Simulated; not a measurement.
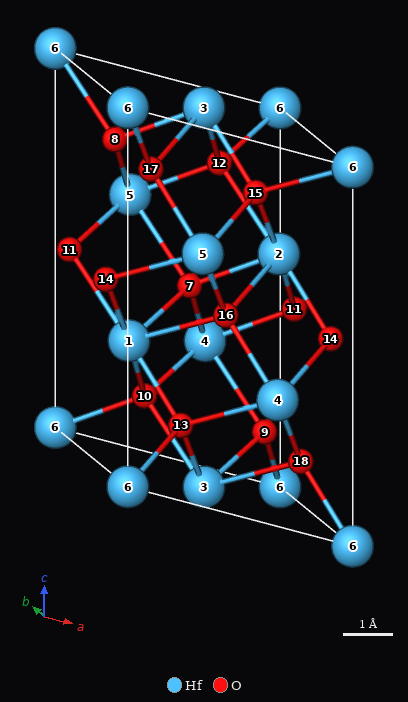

The starting structure (ball-and-stick view of the cell of the calculation, seen slightly off an axis; atoms are numbered from 1 in the order of the input).

Run report: HfO$_{2}$, molecular dynamics (part 1 of 3)

- system: HfO$_{2}$ (P4₂/nmc, 18 atoms in the cell)
- method: DFT PBEsol, scalar-relativistic, plane waves, PAW, no spin polarisation

The structure derives from a Materials Project entry. It belongs to a series of runs on one base structure; here: dynamics (npt_langevin) at 450 K, volume × 1.01. Figures and captions count atoms from 1; the log counts them from 0 in places.

### Log
```
Warning: md: disabling space-group detection — thermal motion breaks the input geometry's symmetry, so no spatial operation reduces the k-mesh or symmetrises the density; time reversal is kept, so that k and −k are solved as one point where they differ and the mesh holds both, and exact exchange and, on two spinor components, a DFT+U term hold to it where the run has them: on two components no moment then forms, and a state that bears one, which a typed moment (crystal.atoms[].spin; refused beside efield: under a hybrid functional) reaches, can lie lower, under hf by electronvolts; crystal.symmetry.detect: false (a key that needs symmetry detection or time reversal refuses this as the deck is read) with time_reversal: false beside it drops time reversal too
Warning: md.ensemble: scf.convergence.dr2_threshold = 1e-7 eV (the SCF's general default) is looser than the 9e-8 eV advised for a trajectory that moves its cell on the stress, at its friction, temperature and timestep (5e-9 eV for each atom of the cell: 18). What an SCF threshold leaves in a stress goes as its square root, and in the free energy as the threshold itself, and one threshold admits the most on a small cell: of the crystals measured, under no hybrid functional and no lock of the moments, on runs that ended without the residual-converged pass, on stresses that held no estimate of that error, the worst erred by over 100 MPa in a component at 1e-7 eV an atom and by under 5 at 1e-10. Set scf.convergence.dr2_threshold to 9e-8 eV or tighter. The threshold is an SCF's pass mark: one that does not reach it within its budget of iterations ends unconverged, or closes short of it on a stop that the run arms, and scf.convergence.dr2_threshold's page says what that costs each kind of run
Engine: dft, aarch64-unknown-linux-gnu
Pseudopotentials: kind: paw
Pseudopotential: Hf, paw, valence charge 26, recommended cutoff 420 eV (normal), Hf.paw
Pseudopotential: O, paw, valence charge 6, recommended cutoff 420 eV (normal), O.paw
Functional definition: PBEsol
  exchange = pbesol_x
  correlation = pbesol_c
Crystal: 18 atoms, lattice volume = 198.384 Å³
Basis set: ecut = 420 eV (smoothed over ±3.0 %; plane waves to 437.0 eV, density to 1747.9 eV), 4129 PW (Γ), exchange–correlation on 72×72×120 points (8 copies of the dense FFT grid, shifted against one another)
Bands: 137, of which v1, the nominal top of the filled ones, is band 114 counted from 1 (113 counted from 0)
Symmetry: 1 space group operations
k-points: 4 of 8 (time reversal used)
Non-local potential: Hf, projectors of the file, l = 0: 3, l = 1: 2, l = 2: 2, l = 3: 3
Non-local potential: O, projectors of the file, l = 0: 2, l = 1: 2, l = 2: 1
PAW form: soft (Blöchl's): semilocal exchange-correlation on the pseudo side does not see the compensation charge
PAW frozen core: Hf, regenerated for the run's functional, and the local potential with it (the file was generated under x = pbe(κ = 0.804, μ = 0.2195149727645171), c = pbe(β = 0.06672455060314922))
PAW frozen core: O, regenerated for the run's functional, and the local potential with it (the file was generated under x = pbe(κ = 0.804, μ = 0.2195149727645171), c = pbe(β = 0.06672455060314922))
PAW one-centre angular grid: Hf, 590 points (default); XC on 64 Gauss nodes
PAW one-centre angular grid: O, 110 points (default); XC on 64 Gauss nodes
Initial density: superposition of atomic densities (neutral atoms: chi_scale 0, normalization atom), corrected by the library's trained network
Initial wavefunctions: pseudopotential atomic-orbital guess
Functional: x = pbesol(κ = 0.804, μ = 0.12345679012345678), c = pbesol(β = 0.046)
SCF iter   1: F=—  HF=-100351.183511 eV  |F-HF|=—  |Δ(HF+E_count)|=         —  Δρ=1.95e-2  dr2=6.10e-1  ethr=1.77e-3  ⟨swp⟩=6.0  Hψ=1808  notcnv=0  defer=6
preconditioner: auto → Resta (q_TF=auto, 2.792 Å⁻¹)  ε∞=5.6  [insulator: Δε(μ)=5.123 eV  Ē_g=18.052 eV  σ=0.039 eV  W_gap=1.00  n_scr=80 (ndim 8)  ℏωp=38.7 eV  f_vac=0.058  D(μ)=0.00/eV (n_scr^D=0)  ε∞_Penn≈5.6]
SCF iter   2: F=—  HF=-100351.025663 eV  |F-HF|=—  |Δ(HF+E_count)|=   1.58e-1  Δρ=3.40e-3  dr2=7.95e-3  ethr=2.68e-4  ⟨swp⟩=2.0  Hψ=992  notcnv=0  defer=64
SCF iter   3: F=—  HF=-100351.025280 eV  |F-HF|=—  |Δ(HF+E_count)|=   3.83e-4  Δρ=1.74e-3  dr2=2.49e-3  ethr=3.49e-6  ⟨swp⟩=2.0  Hψ=913  notcnv=0  defer=64
SCF iter   4: F=—  HF=-100351.025636 eV  |F-HF|=—  |Δ(HF+E_count)|=   3.56e-4  Δρ=8.38e-4  dr2=7.19e-4  ethr=1.09e-6  ⟨swp⟩=2.0  Hψ=652  notcnv=0  defer=64
SCF iter   5: F=—  HF=-100351.025628 eV  |F-HF|=—  |Δ(HF+E_count)|=   8.01e-6  Δρ=1.55e-4  dr2=3.63e-5  ethr=3.15e-7  ⟨swp⟩=3.0  Hψ=1108  notcnv=0  defer=64
SCF iter   6: F=—  HF=-100351.025650 eV  |F-HF|=—  |Δ(HF+E_count)|=   2.13e-5  Δρ=2.86e-5  dr2=1.11e-6  ethr=1.59e-8  ⟨swp⟩=2.0  Hψ=940  notcnv=0  defer=64
SCF iter   7: F=—  HF=-100351.025650 eV  |F-HF|=—  |Δ(HF+E_count)|=   4.85e-7  Δρ=7.71e-6  dr2=1.47e-7  ethr=4.39e-11  ⟨swp⟩=5.0  Hψ=2149  notcnv=0
SCF iter   8: F=-100351.025650 eV  HF=-100351.025650 eV  |F-HF|=2.70e-8  |Δ(HF+E_count)|=   5.65e-8  Δρ=4.70e-6  dr2=3.69e-8  ethr=4.39e-11  ⟨swp⟩=4.0  Hψ=1932  notcnv=0
SCF 1 converged in 8 iterations: F = -100351.025650 eV  dr2 = 3.69e-8
  greatest PAW one-centre occupation: 0.999 electrons in one spin orbital (limit 2), on the Hf atom at site 0 (counted from 0), in its partial waves of l = 3
md step     0: t =     0.00 fs  T =   425.0 K  F+E_penalty+E_count = -100351.02565005 eV  E_kin = 0.988839 eV  conserved = -100350.24195456 eV  P_inst = -0.3153 GPa  V = 198.3838 Å³  selection 1  (8 SCF iters)
Crystal: 18 atoms, lattice volume = 198.434 Å³
Initial density: handed on by an earlier stage of this run
Initial wavefunctions: those handed on with the density
iter 1 solved again at ethr=8.00e-6 eV; its pass at ethr=3.10e-3 eV (dr2=1.82e-2 eV) is discarded
SCF iter   1: F=—  HF=-100350.927723 eV  |F-HF|=—  |Δ(HF+E_count)|=         —  Δρ=4.22e-3  dr2=1.85e-2  ethr=8.00e-6  ⟨swp⟩=7.0  Hψ=2575  notcnv=0
preconditioner: auto → Resta (q_TF=auto, 2.792 Å⁻¹)  ε∞=5.6  [insulator: Δε(μ)=5.337 eV  Ē_g=18.113 eV  σ=0.039 eV  W_gap=1.00  n_scr=80 (ndim 8)  ℏωp=38.7 eV  f_vac=0.056  D(μ)=0.00/eV (n_scr^D=0)  ε∞_Penn≈5.6]
SCF iter   2: F=—  HF=-100350.925255 eV  |F-HF|=—  |Δ(HF+E_count)|=   2.47e-3  Δρ=2.27e-3  dr2=5.67e-3  ethr=8.00e-6  ⟨swp⟩=1.0  Hψ=548  notcnv=0
SCF iter   3: F=—  HF=-100350.924603 eV  |F-HF|=—  |Δ(HF+E_count)|=   6.52e-4  Δρ=7.55e-4  dr2=9.42e-4  ethr=2.49e-6  ⟨swp⟩=2.0  Hψ=907  notcnv=0
SCF iter   4: F=—  HF=-100350.924247 eV  |F-HF|=—  |Δ(HF+E_count)|=   3.56e-4  Δρ=1.80e-4  dr2=6.59e-5  ethr=4.13e-7  ⟨swp⟩=2.0  Hψ=984  notcnv=0
SCF iter   5: F=—  HF=-100350.924310 eV  |F-HF|=—  |Δ(HF+E_count)|=   6.34e-5  Δρ=7.14e-5  dr2=1.01e-5  ethr=2.89e-8  ⟨swp⟩=2.0  Hψ=860  notcnv=0
SCF iter   6: F=—  HF=-100350.924308 eV  |F-HF|=—  |Δ(HF+E_count)|=   2.25e-6  Δρ=3.12e-5  dr2=1.62e-6  ethr=4.41e-9  ⟨swp⟩=2.0  Hψ=1004  notcnv=0
SCF iter   7: F=—  HF=-100350.924308 eV  |F-HF|=—  |Δ(HF+E_count)|=   1.60e-7  Δρ=1.01e-5  dr2=2.09e-7  ethr=7.12e-10  ⟨swp⟩=2.0  Hψ=1004  notcnv=0
SCF iter   8: F=—  HF=-100350.924308 eV  |F-HF|=—  |Δ(HF+E_count)|=   9.76e-8  Δρ=7.92e-6  dr2=1.02e-7  ethr=4.39e-11  ⟨swp⟩=5.0  Hψ=2381  notcnv=0
SCF iter   9: F=-100350.924308 eV  HF=-100350.924308 eV  |F-HF|=3.61e-9  |Δ(HF+E_count)|=   1.75e-8  Δρ=1.42e-6  dr2=4.13e-9  ethr=4.39e-11  ⟨swp⟩=4.0  Hψ=1932  notcnv=0
SCF 2 converged in 9 iterations: F = -100350.924308 eV  dr2 = 4.13e-9
  greatest PAW one-centre occupation: 0.999 electrons in one spin orbital (limit 2), on the Hf atom at site 1 (counted from 0), in its partial waves of l = 3
md step     1: t =     4.00 fs  T =   421.1 K  F+E_penalty+E_count = -100350.92430832 eV  E_kin = 0.979716 eV  conserved = -100350.24172837 eV  P_inst = 0.4622 GPa  V = 198.4341 Å³  selection 1  (9 SCF iters)
[... from here on the SCF iterations and repeated set-up lines of each step are left out, up to the last step ...]
SCF 3 converged in 9 iterations: F = -100350.725505 eV  dr2 = 5.72e-9
md step     2: t =     8.00 fs  T =   317.5 K  F+E_penalty+E_count = -100350.72550471 eV  E_kin = 0.738675 eV  conserved = -100350.22902683 eV  P_inst = 0.9365 GPa  V = 198.6945 Å³  selection 1  (9 SCF iters)
SCF 4 converged in 8 iterations: F = -100350.556384 eV  dr2 = 6.62e-8
md step     3: t =    12.00 fs  T =   253.8 K  F+E_penalty+E_count = -100350.55638371 eV  E_kin = 0.590573 eV  conserved = -100350.22692794 eV  P_inst = 1.1309 GPa  V = 199.0340 Å³  selection 1  (8 SCF iters)
SCF 5 converged in 8 iterations: F = -100350.425481 eV  dr2 = 5.11e-8
md step     4: t =    16.00 fs  T =   248.9 K  F+E_penalty+E_count = -100350.42548095 eV  E_kin = 0.579200 eV  conserved = -100350.22791018 eV  P_inst = 1.3542 GPa  V = 199.2471 Å³  selection 1  (8 SCF iters)
SCF 6 converged in 7 iterations: F = -100350.356058 eV  dr2 = 3.13e-8
md step     5: t =    20.00 fs  T =   289.7 K  F+E_penalty+E_count = -100350.35605823 eV  E_kin = 0.674022 eV  conserved = -100350.22803179 eV  P_inst = 1.5574 GPa  V = 199.4104 Å³  selection 1  (7 SCF iters)
SCF 7 converged in 8 iterations: F = -100350.360318 eV  dr2 = 6.28e-8
md step     6: t =    24.00 fs  T =   370.1 K  F+E_penalty+E_count = -100350.36031777 eV  E_kin = 0.861078 eV  conserved = -100350.23833364 eV  P_inst = 1.6162 GPa  V = 199.7021 Å³  selection 1  (8 SCF iters)
SCF 8 converged in 7 iterations: F = -100350.337653 eV  dr2 = 4.52e-8
md step     7: t =    28.00 fs  T =   380.5 K  F+E_penalty+E_count = -100350.33765258 eV  E_kin = 0.885279 eV  conserved = -100350.24396755 eV  P_inst = 1.4836 GPa  V = 200.1814 Å³  selection 1  (7 SCF iters)
SCF 9 converged in 7 iterations: F = -100350.213911 eV  dr2 = 3.70e-8
md step     8: t =    32.00 fs  T =   402.9 K  F+E_penalty+E_count = -100350.21391114 eV  E_kin = 0.937523 eV  conserved = -100350.24943090 eV  P_inst = 1.2520 GPa  V = 200.6849 Å³  selection 1  (7 SCF iters)
SCF 10 converged in 7 iterations: F = -100349.994181 eV  dr2 = 3.61e-8
md step     9: t =    36.00 fs  T =   361.0 K  F+E_penalty+E_count = -100349.99418105 eV  E_kin = 0.839854 eV  conserved = -100350.23610618 eV  P_inst = 0.9429 GPa  V = 201.1004 Å³  selection 1  (7 SCF iters)
SCF 11 converged in 8 iterations: F = -100349.829580 eV  dr2 = 6.94e-8
md step    10: t =    40.00 fs  T =   484.8 K  F+E_penalty+E_count = -100349.82958015 eV  E_kin = 1.127956 eV  conserved = -100350.23743785 eV  P_inst = 0.6871 GPa  V = 201.3809 Å³  selection 1  (8 SCF iters)
SCF 12 converged in 7 iterations: F = -100349.865526 eV  dr2 = 8.34e-8
md step    11: t =    44.00 fs  T =   441.1 K  F+E_penalty+E_count = -100349.86552630 eV  E_kin = 1.026330 eV  conserved = -100350.24462159 eV  P_inst = -0.2779 GPa  V = 201.5376 Å³  selection 1  (7 SCF iters)
SCF 13 converged in 9 iterations: F = -100350.040475 eV  dr2 = 1.64e-8
md step    12: t =    48.00 fs  T =   485.7 K  F+E_penalty+E_count = -100350.04047521 eV  E_kin = 1.130083 eV  conserved = -100350.25026145 eV  P_inst = -1.1933 GPa  V = 201.5858 Å³  selection 1  (9 SCF iters)
SCF 14 converged in 8 iterations: F = -100350.236516 eV  dr2 = 3.35e-8
md step    13: t =    52.00 fs  T =   635.9 K  F+E_penalty+E_count = -100350.23651639 eV  E_kin = 1.479557 eV  conserved = -100350.26524362 eV  P_inst = -1.7092 GPa  V = 201.5404 Å³  selection 1  (8 SCF iters)
SCF 15 converged in 7 iterations: F = -100350.317207 eV  dr2 = 5.87e-8
md step    14: t =    56.00 fs  T =   632.8 K  F+E_penalty+E_count = -100350.31720663 eV  E_kin = 1.472228 eV  conserved = -100350.26410063 eV  P_inst = -1.8857 GPa  V = 201.2561 Å³  selection 1  (7 SCF iters)
SCF 16 converged in 9 iterations: F = -100350.255027 eV  dr2 = 1.73e-8
md step    15: t =    60.00 fs  T =   528.2 K  F+E_penalty+E_count = -100350.25502683 eV  E_kin = 1.229026 eV  conserved = -100350.25699697 eV  P_inst = -1.5344 GPa  V = 200.7117 Å³  selection 1  (9 SCF iters)
SCF 17 converged in 8 iterations: F = -100350.163414 eV  dr2 = 5.52e-8
md step    16: t =    64.00 fs  T =   401.5 K  F+E_penalty+E_count = -100350.16341399 eV  E_kin = 0.934050 eV  conserved = -100350.24462543 eV  P_inst = -1.2045 GPa  V = 200.1202 Å³  selection 1  (8 SCF iters)
SCF 18 converged in 7 iterations: F = -100350.173297 eV  dr2 = 5.06e-8
md step    17: t =    68.00 fs  T =   360.6 K  F+E_penalty+E_count = -100350.17329750 eV  E_kin = 0.838921 eV  conserved = -100350.24638331 eV  P_inst = -0.9802 GPa  V = 199.5427 Å³  selection 1  (7 SCF iters)
SCF 19 converged in 8 iterations: F = -100350.259094 eV  dr2 = 5.16e-8
md step    18: t =    72.00 fs  T =   389.3 K  F+E_penalty+E_count = -100350.25909359 eV  E_kin = 0.905809 eV  conserved = -100350.24794564 eV  P_inst = -0.7757 GPa  V = 199.0935 Å³  selection 1  (8 SCF iters)
SCF 20 converged in 7 iterations: F = -100350.325183 eV  dr2 = 7.79e-8
md step    19: t =    76.00 fs  T =   442.8 K  F+E_penalty+E_count = -100350.32518350 eV  E_kin = 1.030168 eV  conserved = -100350.24606258 eV  P_inst = -0.4764 GPa  V = 198.7173 Å³  selection 1  (7 SCF iters)
SCF 21 converged in 9 iterations: F = -100350.413194 eV  dr2 = 9.12e-9
md step    20: t =    80.00 fs  T =   388.1 K  F+E_penalty+E_count = -100350.41319408 eV  E_kin = 0.902954 eV  conserved = -100350.24618738 eV  P_inst = -0.3002 GPa  V = 198.4329 Å³  selection 1  (9 SCF iters)
SCF 22 converged in 7 iterations: F = -100350.466138 eV  dr2 = 3.71e-8
md step    21: t =    84.00 fs  T =   385.9 K  F+E_penalty+E_count = -100350.46613810 eV  E_kin = 0.897768 eV  conserved = -100350.23933965 eV  P_inst = 0.1575 GPa  V = 198.1821 Å³  selection 1  (7 SCF iters)
SCF 23 converged in 7 iterations: F = -100350.420859 eV  dr2 = 4.37e-8
md step    22: t =    88.00 fs  T =   397.9 K  F+E_penalty+E_count = -100350.42085875 eV  E_kin = 0.925806 eV  conserved = -100350.23680153 eV  P_inst = 0.9137 GPa  V = 197.7828 Å³  selection 1  (7 SCF iters)
SCF 24 converged in 7 iterations: F = -100350.349942 eV  dr2 = 2.73e-8
md step    23: t =    92.00 fs  T =   363.4 K  F+E_penalty+E_count = -100350.34994167 eV  E_kin = 0.845432 eV  conserved = -100350.24251781 eV  P_inst = 1.4447 GPa  V = 197.4277 Å³  selection 1  (7 SCF iters)
SCF 25 converged in 7 iterations: F = -100350.207220 eV  dr2 = 4.43e-8
md step    24: t =    96.00 fs  T =   376.0 K  F+E_penalty+E_count = -100350.20721978 eV  E_kin = 0.874901 eV  conserved = -100350.24280401 eV  P_inst = 1.7520 GPa  V = 197.3414 Å³  selection 1  (7 SCF iters)
SCF 26 converged in 7 iterations: F = -100350.018643 eV  dr2 = 6.70e-8
md step    25: t =   100.00 fs  T =   328.6 K  F+E_penalty+E_count = -100350.01864294 eV  E_kin = 0.764523 eV  conserved = -100350.23576166 eV  P_inst = 1.7775 GPa  V = 197.4258 Å³  selection 1  (7 SCF iters)
SCF 27 converged in 7 iterations: F = -100349.950310 eV  dr2 = 4.38e-8
md step    26: t =   104.00 fs  T =   334.5 K  F+E_penalty+E_count = -100349.95030968 eV  E_kin = 0.778290 eV  conserved = -100350.23352250 eV  P_inst = 1.6852 GPa  V = 197.5711 Å³  selection 1  (7 SCF iters)
SCF 28 converged in 7 iterations: F = -100350.058035 eV  dr2 = 7.08e-8
```

Cost: the PBEsol dynamics run behind this (18 atoms in its input) took 4.5 min of wall time on 4 threads of Arm Neoverse N1. Launch command: `dft run input.yaml --threads 4 --pin off --max-ram 5120MiB --backend cpu --events-out ev --progress --plain --runs-dir out`. The host was shared, and the program was a development build.
